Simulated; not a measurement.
# Single-point calculation of C

The run: single-point calculation of C (P6₃/mmc, 8 atoms in the cell). Method and program: DFT PBE, scalar-relativistic, plane waves, PAW, no spin polarisation.

The structure derives from an entry of the Crystallography Open Database. It belongs to a series of runs on one base structure; here: strain +0.0300 x Voigt [1, 1, 0, 0, 0, 0], atoms carried along.

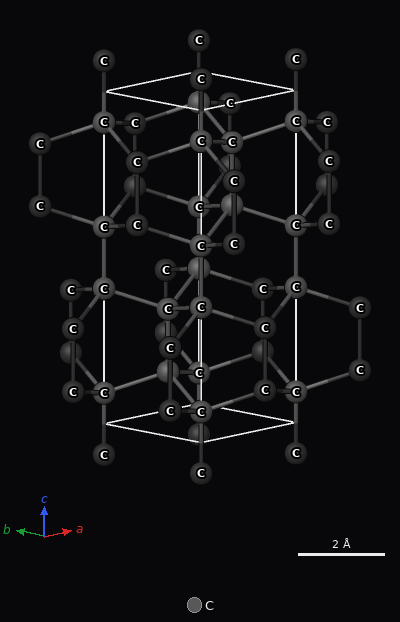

The input geometry (ball-and-stick view of the cell of the calculation, seen at an oblique angle; neighbours outside the cell are drawn fainter). An atom can appear more than once, as a periodic image. Near neighbours in the periodic cell (some may lie outside the picture): C has 4 C at 1.54 to 1.58 Å.

Key numbers:

```csv
quantity,value
outcome,converged
space group (tolerance 0.01 Å),P6₃/mmc (194)
electrons treated,32
free energy,−2006.0906 eV
Fermi energy,14.364 eV
gap on the k-point mesh,4.07 eV
pressure,−22.43 GPa
largest force (length of the vector),0.072 eV/Å
hardware,"2 threads of Intel Xeon @ 2.50GHz (Skylake/Cascade Lake), 189 GiB of memory available, shared host"
wall time,5.3 s (CPU time 9.8 s)
peak memory,0.36 GiB
```

Input:
```yaml
crystal:
  lattice:
    - [2.5935590462, 0.0, 0.0]
    - [-1.2967795231, 2.2460880203, 0.0]
    - [0.0, 0.0, 8.3045881819]
  atoms:
    - { symbol: C, position: [0.0, 0.0, 0.0929681641] }
    - { symbol: C, position: [0.0, 0.0, 0.5929681641] }
    - { symbol: C, position: [0.0, 0.0, 0.4070318359] }
    - { symbol: C, position: [0.0, 0.0, 0.9070318359] }
    - { symbol: C, position: [0.3333333333, 0.6666666667, 0.1555285626] }
    - { symbol: C, position: [0.6666666667, 0.3333333333, 0.6555285626] }
    - { symbol: C, position: [0.3333333333, 0.6666666667, 0.3444714374] }
    - { symbol: C, position: [0.6666666667, 0.3333333333, 0.8444714374] }
basis:
  ecutwfc: 420
kpoints:
  mp_grid: { grid: [12, 12, 4] }
hamiltonian:
  xc: pbe
scf:
  occupations: { method: gaussian, width: 0.05 }
output:
  forces: true
  stress: true
  eigenvalues: true
  write_density: true
  write_potential: true
  elf: true
  volumetric_format: npy
```

Run as:
```bash
dft run input.yaml --threads 2 --pin off --max-ram 5120MiB --backend cpu --events-out ev --progress --plain --runs-dir out
```

Log:
```
Engine: dft, x86_64-unknown-linux-gnu
Pseudopotentials: kind: paw
Pseudopotential: C, paw, valence charge 4, recommended cutoff 420 eV (normal), C.paw
Functional definition: PBE
  parameter kappa = 0.804
  parameter beta = 0.06672455060314922
  exchange = pbe_x(kappa = kappa, mu = beta*pi^2/3)
  correlation = pbe_c(beta = beta)
Crystal: 8 atoms, lattice volume = 48.377 Å³
Basis set: ecut = 420 eV, 957 PW (Γ), exchange–correlation on 36×36×120 points (8 copies of the dense FFT grid, shifted against one another)
Bands: 24, of which v1, the nominal top of the filled ones, is band 16 counted from 1 (15 counted from 0)
Symmetry: 24 space group operations
Space group: P63/mmc (ITA 194), of the structure as read, at distance tolerance 3.6e-5 Å
k-points: 57 of 576
Non-local potential: C, projectors of the file, l = 0: 2, l = 1: 2, l = 2: 1
PAW form: soft (Blöchl's): semilocal exchange-correlation on the pseudo side does not see the compensation charge
PAW one-centre angular grid: C, 110 points (default); XC on 64 Gauss nodes
Initial density: superposition of atomic densities (neutral atoms: chi_scale 0, normalization atom), corrected by the library's trained network
Initial wavefunctions: pseudopotential atomic-orbital guess
Functional: x = pbe(κ = 0.804, μ = 0.2195149727645171), c = pbe(β = 0.06672455060314922)
SCF iter   1: F=—  HF=-2006.091318 eV  |F-HF|=—  |Δ(HF+E_count)|=         —  Δρ=3.25e-3  dr2=3.66e-3  ethr=1.77e-3  ⟨swp⟩=6.0  Hψ=6525  notcnv=0  defer=18
preconditioner: auto → none  [insulator: Δε(μ)=4.088 eV  Ē_g=16.296 eV  σ=0.050 eV  W_gap=1.00  n_scr=6 (ndim 8)  ℏωp=30.2 eV  f_vac=0.000  D(μ)=0.00/eV (n_scr^D=0)  ε∞_Penn≈4.4]
SCF iter   2: F=—  HF=-2006.090409 eV  |F-HF|=—  |Δ(HF+E_count)|=   9.09e-4  Δρ=1.32e-3  dr2=3.68e-4  ethr=1.14e-5  ⟨swp⟩=2.3  Hψ=2681  notcnv=0  defer=52
SCF iter   3: F=—  HF=-2006.090534 eV  |F-HF|=—  |Δ(HF+E_count)|=   1.25e-4  Δρ=4.44e-4  dr2=3.57e-5  ethr=1.15e-6  ⟨swp⟩=2.8  Hψ=2151  notcnv=0  defer=52
SCF iter   4: F=—  HF=-2006.090555 eV  |F-HF|=—  |Δ(HF+E_count)|=   2.04e-5  Δρ=9.42e-5  dr2=1.23e-6  ethr=1.12e-7  ⟨swp⟩=2.7  Hψ=2255  notcnv=0  defer=52
iter 5 did not close the SCF: its close was put off for the readings that it lacked (scf_convergence_deferred on its scf_iter line)
SCF iter   5: F=-2006.090557 eV  HF=-2006.090557 eV  |F-HF|=2.96e-8  |Δ(HF+E_count)|=   1.77e-6  Δρ=1.18e-5  dr2=2.47e-8  ethr=3.84e-9  ⟨swp⟩=2.5  Hψ=2056  notcnv=0  defer=52
SCF iter   6: F=-2006.090557 eV  HF=-2006.090557 eV  |F-HF|=6.72e-10  |Δ(HF+E_count)|=   3.37e-8  Δρ=1.30e-6  dr2=2.95e-10  ethr=7.72e-11  ⟨swp⟩=10.1  Hψ=8338  notcnv=0
SCF 1 converged in 6 iterations: F = -2006.090557 eV  dr2 = 2.95e-10
  greatest PAW one-centre occupation: 0.635 electrons in one spin orbital (limit 2), on the C atom at site 3 (counted from 0), in its partial waves of l = 0
```

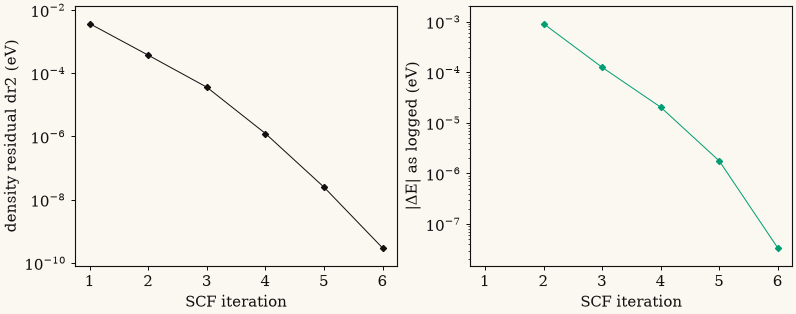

Convergence of the self-consistent field: density residual dr2 and size of the energy change against the SCF iteration. The residual falls at every step.

```
SCF converged after 6 iterations
Free energy (F): -2006.090557 eV
Harris-Foulkes:  -2006.090557 eV  (|F-HF|=6.72e-10)
Internal energy: -2006.090557 eV  (E = F + TS)
E sigma→0 (E₀):  -2006.090557 eV
Fermi energy:    14.364444 eV
--- Per-component energies (eV) ---
  E_band       = 115.047397
  E_kinetic    = 721.117182
  E_local      = -510.998542  (includes V_loc(G=0)·N_el)
  E_nonlocal   = 210.521430
  E_hartree    = 111.923288
  E_xc         = -385.281816
  E_vxc        = -477.985111  (∫ρ·V_xc dr)
  E_paw        = -792.275013  (= ΣΔE_a)
  E_vpaw       = -51.454175  (= ΣTr[D̂ρ^β])
  E_aug_tail   = 0.000071  (compensation charges beyond the density's cutoff)
  E_ewald      = -1361.097158
  E_smearing   = -0.000000  (= −TS)
  E_closure    = -0.000000  (closes the sum)
  Σ components = -2006.090557   (vs F -2006.090557, Δ=0.00e0)
--- Forces (eV/Å), atoms counted from 1 ---
  atom   1  C     -0.00000000    -0.00000000    -0.00126242
  atom   2  C     -0.00000000     0.00000000    -0.00126242
  atom   3  C     -0.00000000    -0.00000000     0.00126242
  atom   4  C      0.00000000     0.00000000     0.00126242
  atom   5  C     -0.00000000     0.00000000    -0.07241939
  atom   6  C      0.00000000    -0.00000000    -0.07241939
  atom   7  C     -0.00000000     0.00000000     0.07241939
  atom   8  C      0.00000000    -0.00000000     0.07241939
  max |Σ_I F_I| component: 1.67e-16 eV/Å
--- Stress (GPa, compression-positive) ---
      -32.791786       0.000000       0.000000
       -0.000000     -32.791786       0.000000
        0.000000       0.000000      -1.720154
  P = ⅓ Tr σ = -22.4346 GPa (-224.346 kbar)
--- Band table (eV; the first three rows and the last of 57) ---
  k-point 0: bands = ["-8.4638", "-6.8192", "-6.7241", "-2.7316", "-0.5510", "6.0567", "6.1434", "9.2859", "9.2859", "10.4006", "10.4006", "10.5186", "10.5186", "12.0776", "12.3276", "12.3276", "17.1684", "17.1684", "18.2501", "18.9200", "19.0317", "19.0317", "19.2898", "19.6453"]
  k-point 1: bands = ["-8.3572", "-7.5088", "-5.8376", "-3.5202", "0.4098", "4.0657", "8.1346", "9.3633", "9.3633", "9.9632", "9.9632", "11.0401", "11.0401", "11.4854", "12.1258", "12.1258", "17.4019", "17.4019", "18.4337", "18.6351", "18.6351", "18.8806", "19.3256", "19.5837"]
  k-point 2: bands = ["-8.0380", "-8.0380", "-4.7296", "-4.7296", "2.1301", "2.1301", "9.5933", "9.5933", "9.5933", "9.5933", "10.0215", "10.0215", "11.6349", "11.6349", "11.6349", "11.6349", "17.9733", "17.9733", "17.9733", "17.9733", "18.7277", "18.7277", "19.4403", "19.4403"]
  k-point 56: bands = ["-1.6467", "-1.6467", "-1.4384", "-1.4384", "1.1151", "1.1151", "1.7304", "1.7304", "3.5404", "3.5404", "4.3286", "4.3286", "7.2321", "7.2321", "7.6594", "7.6594", "17.6099", "17.6099", "22.0920", "22.0920", "23.0272", "23.0272", "23.6294", "23.6294"]
```

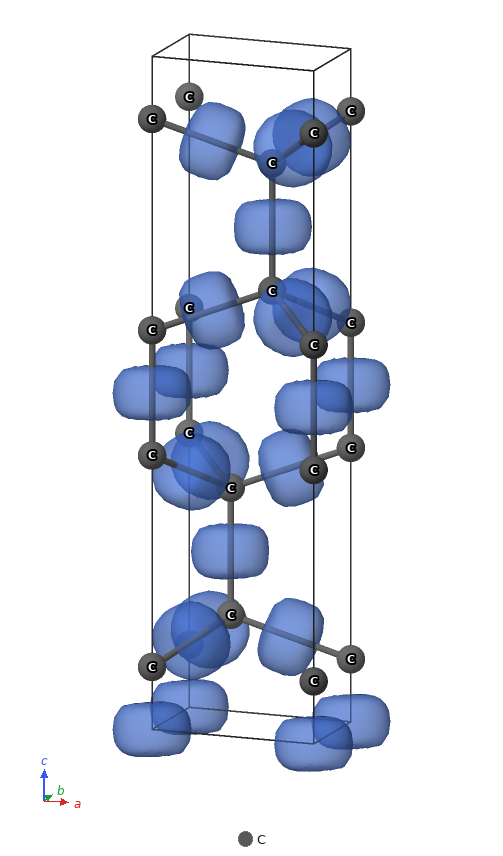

Isosurface of the electron localisation function at 0.75 (blue), seen slightly off an axis. Core shells and regions of very low density are left out. Sticks mark near contacts. The outline is the cell set on symmetry axes. Values along some short contacts: C–C (1.54 Å): the ELF peaks at about 0.95 between the atoms (a shared electron pair). C–C (1.58 Å): the ELF peaks at about 0.95 between the atoms, as expected for localised, shared-pair bonding. The fields are those of the smooth PAW valence density.

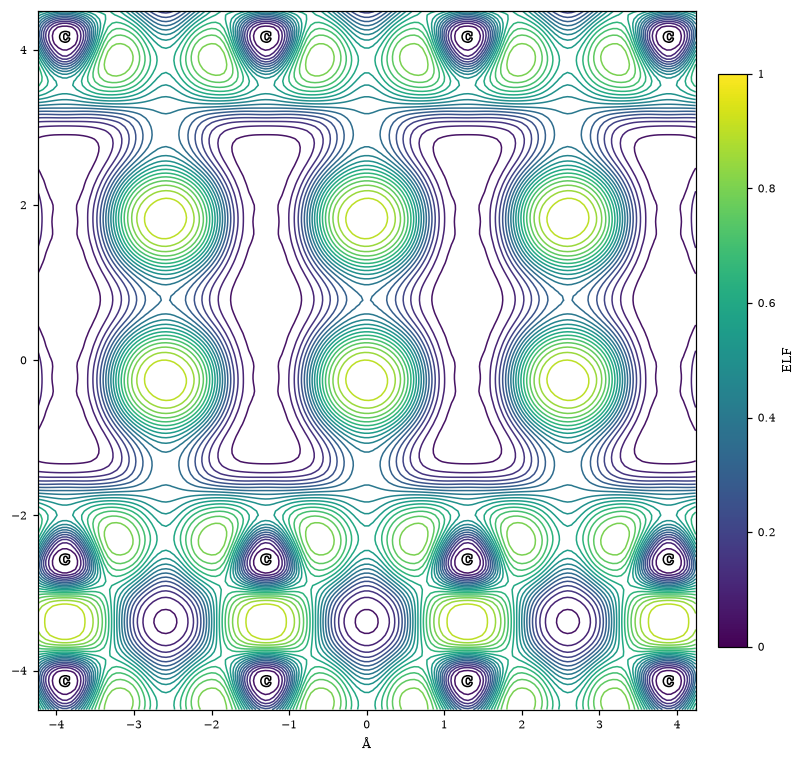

ELF on the (100) plane of the conventional cell.
